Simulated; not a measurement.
# HfTe2: relaxation and set-up runs, part 2 of 4

Aim: relax HfTe2, then run the references that a scan would need.

DFT PBE+D3(BJ), scalar-relativistic, plane waves, PAW. Earlier steps stand in the parts before.

## 4. Relaxation repeated from the new cell

Contents of input.yaml:

```yaml
crystal:
  lattice:
    - [3.88890768, 0.0, 0.0]
    - [-1.94445384, 3.3678928438, 0.0]
    - [0.0, 0.0, 6.570069356]
  atoms:
    - { symbol: Hf, position: [0.0, 0.0, 0.0] }
    - { symbol: Te, position: [0.3333333333, 0.6666666667, 0.2727248299] }
    - { symbol: Te, position: [0.6666666667, 0.3333333333, 0.7272751701] }
basis:
  ecutwfc: 420
kpoints:
  mp_grid: { grid: [12, 12, 6] }
hamiltonian:
  xc: pbe
  pseudopotentials: { kind: paw, paw: { folder: soft_1 } }
  dispersion: d3bj
scf:
  occupations: { method: gaussian, width: 0.1 }
output:
  forces: true
  stress: true
  eigenvalues: true
relax:
  adjacent_minimum: "off"
  f_tol: 0.005
  max_steps: 80
  cell: { stress_tol: 0.05 }
```

Launch:

```bash
$ dft run input.yaml --threads 1 --pin off --max-ram 3072MiB --backend cpu --events-out ev --progress --plain --runs-dir out
```

The program printed, shortened:

```text
Warning: RAYON_NUM_THREADS=1 ignored (pool sized by the plan → 1); use --threads N
[...]
Pseudopotentials: kind: paw
Pseudopotential: Hf, paw, valence charge 26, recommended cutoff 420 eV (normal), <dir>
Pseudopotential: Te, paw, valence charge 16, recommended cutoff 420 eV (normal), <dir>
Functional definition: PBE
[...]
Crystal: 3 atoms, lattice volume = 86.051 Å³
[...]
  F+E_penalty+E_count = -29686.08852146 eV   max|allowed force component| = 9.356e-4 eV/Å   (the final SCF, on the basis selected at the relaxed cell)
  cell:  # Å, volume = 86.0510 Å³
    - [3.888907679969744, 0.0, 0.0]
    - [-1.944453839984872, 3.367892843826202, 0.0]
    - [0.0, 0.0, 6.570069356]
  atoms:
    - { symbol: Hf, position: [0.0, 0.0, 0.0] }
    - { symbol: Te, position: [0.3333333333333333, 0.6666666666666666, 0.2727248299] }
    - { symbol: Te, position: [0.6666666666666666, 0.3333333333333333, 0.7272751701] }
```

Wall time 38 s (1 thread of Arm Neoverse V2, shared host); peak memory 0.51 GiB.

Relaxation path:

| step | energy from step 1 (eV/cell) | largest force component (eV/Å) | pressure (GPa) | volume (Å³) |
| --- | --- | --- | --- | --- |
| 1 | 0.0000 | 0.0009 | -0.01 | 86.05 |
| 2 | 0.0000 | 0.0009 | -0.01 | 86.05 |

Step 1 is the start. Step 2 repeats the geometry before it on a plane-wave basis chosen anew for that cell, so its energy need not be comparable with the rows above.

|  | before | after | change |
| --- | --- | --- | --- |
| a (Å) | 3.889 | 3.889 | 0.0 % |
| b (Å) | 3.889 | 3.889 | 0.0 % |
| c (Å) | 6.570 | 6.570 | 0.0 % |
| volume (Å³/atom) | 28.68 | 28.68 | 0.0 % |
| shortest distance (Å) | 2.873 | 2.873 | 0.0 % |
| space group (0.01 Å) | P-3m1 | P-3m1 | same |

The run keeps the 12 symmetry operations of the start, so it could not have lowered the symmetry.

## 5. One layer taken out of the bulk

The sheet is isolated along c: the input cuts the Coulomb interaction between periodic copies.

Contents of input.yaml:

```yaml
crystal:
  lattice:
    - [3.88890768, 0.0, 0.0]
    - [-1.94445384, 3.3678928438, 0.0]
    - [0.0, 0.0, 33.1672841902]
  atoms:
    - { symbol: Te, position: [0.6666666667, 0.3333333333, 0.4459762507] }
    - { symbol: Hf, position: [0.0, 0.0, 0.5] }
    - { symbol: Te, position: [0.3333333333, 0.6666666667, 0.5540237493] }
  periodic: [true, true, false]
basis:
  ecutwfc: 420
kpoints:
  mp_grid: { grid: [6, 6, 1] }
hamiltonian:
  xc: pbe
  pseudopotentials: { kind: paw, paw: { folder: soft_1 } }
  dispersion: d3bj
scf:
  occupations: { method: gaussian, width: 0.1 }
output:
  forces: true
  stress: true
  eigenvalues: true
```

Launch:

```bash
$ dft run input.yaml --threads 1 --pin off --max-ram 3072MiB --backend cpu --events-out ev --progress --plain --runs-dir out
```

The program printed:

```text
Warning: RAYON_NUM_THREADS=1 ignored (pool sized by the plan → 1); use --threads N
[... 9 set-up lines as earlier in the session ...]
Crystal: 3 atoms, lattice volume = 434.406 Å³
Basis set: ecut = 420 eV, 8583 PW (Γ), exchange–correlation on 54×54×450 points (8 copies of the dense FFT grid, shifted against one another)
Bands: 35, of which v1, the nominal top of the filled ones, is band 29 counted from 1 (28 counted from 0)
[... 1 set-up line as earlier in the session ...]
Space group: P-3m1 (ITA 164), of the structure as read, at distance tolerance 7.6e-5 Å
k-points: 7 of 36
[... 5 set-up lines as earlier in the session ...]
Initial density: superposition of atomic densities (neutral atoms: chi_scale 0, normalization atom)
[... 2 set-up lines as earlier in the session ...]
iter 1 solved again at ethr=1.74e-3 eV; its pass at ethr=3.10e-3 eV (dr2=1.01e0 eV) is discarded
SCF iter   1: F=—  HF=-29685.889344 eV  |F-HF|=—  |Δ(HF+E_count)|=         —  Δρ=1.28e-2  dr2=1.01e0  ethr=1.74e-3  ⟨swp⟩=1.6  Hψ=1840  notcnv=0
preconditioner: auto → LDOS  [insulator: Δε(μ)=0.182 eV  Ē_g=11.169 eV  σ=0.100 eV  W_gap=0.63  n_scr=62 (ndim 8)  ℏωp=9.8 eV  f_vac=0.767  D(μ)=1.05/eV (n_scr^D=6)  ε∞_Penn≈1.8  β→1.0]
SCF iter   2: F=—  HF=-29685.825727 eV  |F-HF|=—  |Δ(HF+E_count)|=   6.36e-2  Δρ=8.03e-3  dr2=5.75e-1  ethr=1.74e-3  ⟨swp⟩=4.0  Hψ=702  notcnv=0  defer=4
SCF iter   3: F=—  HF=-29685.669900 eV  |F-HF|=—  |Δ(HF+E_count)|=   1.56e-1  Δρ=2.66e-3  dr2=4.81e-2  ethr=9.92e-4  ⟨swp⟩=4.3  Hψ=592  notcnv=0  defer=6
SCF iter   4: F=—  HF=-29685.649902 eV  |F-HF|=—  |Δ(HF+E_count)|=   2.00e-2  Δρ=9.13e-4  dr2=4.36e-3  ethr=8.29e-5  ⟨swp⟩=3.0  Hψ=577  notcnv=0  defer=10
SCF iter   5: F=—  HF=-29685.649111 eV  |F-HF|=—  |Δ(HF+E_count)|=   7.92e-4  Δρ=3.09e-4  dr2=7.29e-4  ethr=7.53e-6  ⟨swp⟩=2.9  Hψ=523  notcnv=0  defer=10
SCF iter   6: F=—  HF=-29685.648970 eV  |F-HF|=—  |Δ(HF+E_count)|=   1.41e-4  Δρ=9.53e-5  dr2=2.71e-5  ethr=1.26e-6  ⟨swp⟩=3.0  Hψ=481  notcnv=0  defer=10
SCF iter   7: F=—  HF=-29685.648977 eV  |F-HF|=—  |Δ(HF+E_count)|=   7.29e-6  Δρ=3.05e-5  dr2=2.76e-6  ethr=4.68e-8  ⟨swp⟩=3.0  Hψ=530  notcnv=0  defer=10
SCF iter   8: F=—  HF=-29685.648984 eV  |F-HF|=—  |Δ(HF+E_count)|=   7.01e-6  Δρ=4.69e-6  dr2=1.17e-7  ethr=4.76e-9  ⟨swp⟩=3.0  Hψ=378  notcnv=0  defer=10
SCF iter   9: F=-29685.648984 eV  HF=-29685.648984 eV  |F-HF|=1.14e-8  |Δ(HF+E_count)|=   1.99e-7  Δρ=9.03e-7  dr2=2.18e-9  ethr=1.72e-10  ⟨swp⟩=17.4  Hψ=1496  notcnv=0
SCF 1 converged in 9 iterations: F = -29685.648984 eV  dr2 = 2.18e-9
SCF converged after 9 iterations
Free energy (F): -29685.648984 eV
Harris-Foulkes:  -29685.648984 eV  (|F-HF|=1.14e-8)
Internal energy: -29685.643653 eV  (E = F + TS)
E sigma→0 (E₀):  -29685.646319 eV
Entropy (-TS):   -0.005331 eV (-1.777 meV/atom)
Fermi energy:    -4.740174 eV
--- Per-component energies (eV) ---
  E_band       = -1566.583490
  E_kinetic    = 750.668403
  E_local      = -165227.318568  (includes V_loc(G=0)·N_el)
  E_nonlocal   = 193.334762
  E_hartree    = 82014.293058
  E_xc         = -510.022375
  E_vxc        = -456.869023  (∫ρ·V_xc dr)
  E_paw        = -17042.273995  (= ΣΔE_a)
  E_vpaw       = -854.985930  (= ΣTr[D̂ρ^β])
  E_aug_tail   = 0.000265  (compensation charges beyond the density's cutoff)
  E_ewald      = 70136.595263
  E_disp       = -0.920468  (pairwise vdW)
  E_smearing   = -0.005331  (= −TS)
  E_closure    = -0.000000  (closes the sum)
  Σ components = -29685.648984   (vs F -29685.648984, Δ=0.00e0)
--- Forces (eV/Å), atoms counted from 1 ---
  atom   1  Te    -0.00000000    -0.00000000    -0.06986405
  atom   2  Hf     0.00000000    -0.00000000     0.00000000
  atom   3  Te     0.00000000     0.00000000     0.06986405
  max |Σ_I F_I| component: 9.25e-18 eV/Å
--- 2D stress c σ (N/m, compression-positive) ---
        0.627760       0.000000       0.000000
       -0.000000       0.627760       0.000000
        0.000000       0.000000       0.000000
  P = ½ c Tr σ = 0.6278 N/m
--- Band table (eV; the first three rows and the last of 7) ---
  k-point 0: bands = ["-67.5143", "-41.0592", "-41.0592", "-41.0558", "-41.0558", "-41.0350", "-41.0350", "-41.0346", "-41.0346", "-41.0237", "-41.0230", "-36.1123", "-36.0946", "-36.0946", "-17.4798", "-17.4584", "-17.4535", "-17.4411", "-17.4411", "-17.4370", "-17.4370", "-16.7726", "-15.7578", "-9.3245", "-6.6151", "-6.6151", "-6.2473", "-4.1599", "-4.1599", "-3.7610", "-3.6844", "-3.6844", "-0.8403", "-0.4346", "-0.4346"]
  k-point 1: bands = ["-67.5138", "-41.0583", "-41.0578", "-41.0568", "-41.0545", "-41.0360", "-41.0354", "-41.0346", "-41.0341", "-41.0229", "-41.0222", "-36.1170", "-36.1056", "-36.0993", "-17.4759", "-17.4563", "-17.4547", "-17.4445", "-17.4414", "-17.4407", "-17.4363", "-16.4704", "-15.6472", "-8.9781", "-7.5446", "-6.5545", "-6.2586", "-5.7623", "-5.0862", "-3.9937", "-2.9228", "-2.7907", "-1.4058 (-1.4058°)", "-0.6164", "-0.1621"]
  k-point 2: bands = ["-67.5128", "-41.0592", "-41.0564", "-41.0551", "-41.0520", "-41.0372", "-41.0356", "-41.0355", "-41.0335", "-41.0213", "-41.0205", "-36.1611", "-36.1088", "-36.0924", "-17.4699", "-17.4619", "-17.4550", "-17.4447", "-17.4413", "-17.4407", "-17.4342", "-15.7664", "-15.3796", "-8.9250", "-8.2537", "-7.7407", "-6.6734", "-6.2345", "-5.5775", "-4.5872", "-2.2757", "-2.2719", "-0.8205", "-0.4227", "-0.3248"]
  k-point 6: bands = ["-67.5120", "-41.0583", "-41.0539", "-41.0539", "-41.0527", "-41.0365", "-41.0365", "-41.0351", "-41.0349", "-41.0198", "-41.0198", "-36.1548", "-36.1548", "-36.0828", "-17.4661", "-17.4660", "-17.4456", "-17.4456", "-17.4430", "-17.4430", "-17.4371", "-15.1191", "-15.1191", "-8.9596", "-8.4076", "-8.4076", "-7.2946", "-6.9300", "-6.9300", "-2.9731", "-2.5852", "-2.5852", "-0.7381", "-0.7381", "0.0693"]
  ° read free of the cell's end (the report's vacuum.weakly_bound_levels)
```

Wall time 8.6 s (1 thread of Arm Neoverse V2, shared host); peak memory 0.58 GiB.

This gives work function 4.74 eV.

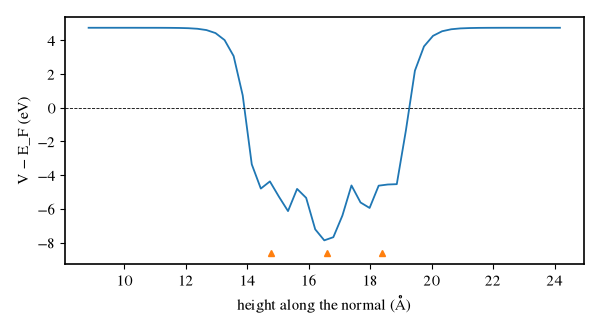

Plane-averaged electrostatic potential energy of an electron across the slab, counted from the Fermi level; triangles mark the atomic planes. The flat parts are the vacuum levels.

(Continued in part 3 of 4.)
